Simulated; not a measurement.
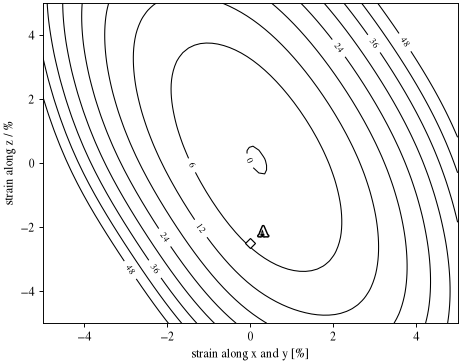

HgF2 (Fm-3m, No. 225; 3 atoms in the cell). 
- The cell is strained homogeneously, by one strain along x and y and another along z, with fractional coordinates fixed (x, y and z along the cube axes).
- Coordinates scanned: (1) strain along x and y; (2) strain along z.
- Grid: 5 × 5 points.
- Points are written as (first, second).
- Energies: meV/atom, counted from the lowest grid point.
- The reference cell is the one listed in the database, not relaxed at this level.
- The calculation used DFT r2SCAN, scalar-relativistic, plane waves, PAW. Settings: cutoff 500 eV, k-mesh 8×8×8, gaussian smearing 0.05 eV, no spin polarisation.

Drawn: contour lines labelled in meV/atom (none above 48), the point A. Between grid points the surface is interpolated.

### Is A at rest? If not, where is it pushed?

A, at (0.0 %, −2.5 %), is not a stationary point. The computed force is 4.5 meV/atom for each 1 % towards larger values of strain along x and y and 4.1 meV/atom for each 1 % towards larger values of strain along z.
